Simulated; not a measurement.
Scan of the plane-wave cutoff (density cutoff scaled with it).
System: NaIn (Fd-3m, 4 atoms in the cell).
Method: DFT PBEsol, scalar-relativistic, plane waves, PAW; 10×10×10 k-mesh, Gaussian smearing of 0.1 eV.
ΔE is the free energy less its value at the largest setting, 500 eV.
Dashed lines or grey bands mark the tolerance: 1 meV/atom and 0.1 GPa.
The pressure holds the program's Pulay correction for the finite basis; without it, low cutoffs would be much further off.
Values: 250 eV, 300 eV, 350 eV, 420 eV and 500 eV.

Question: How do the results converge (to 1 meV/atom and 0.1 GPa)?

Answer: The free energy is within 1 meV/atom of the largest setting's value from 420 eV on. It is off by 680 meV/atom at 250 eV, 57 meV/atom at 300 eV and 2.8 meV/atom at 350 eV (always above it). The pressure is within 0.1 GPa of the largest setting's value at every setting shown, 250 eV included. The largest deviation is 0.08 GPa. The smaller bases give higher energies, which fall towards the limit as the basis grows.

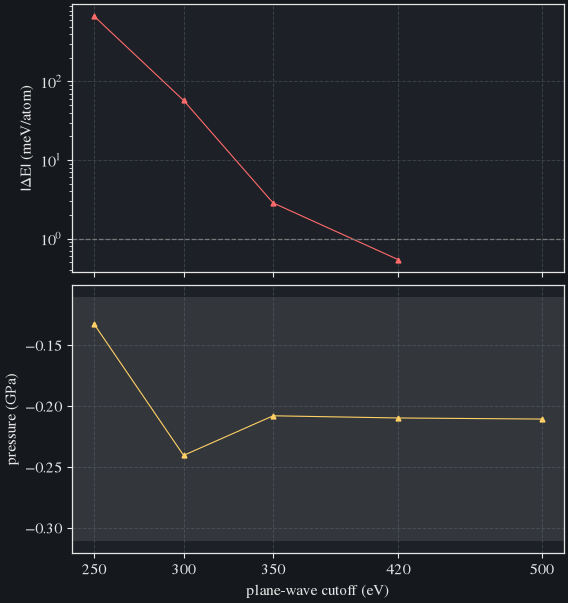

Run times: 5 timed runs behind this (PBEsol single point; inputs of 4 atoms) needed 1.8 to 4.2 s of wall time each (median 2.8 s), on 2 threads (processor not recorded). The program was a development build.
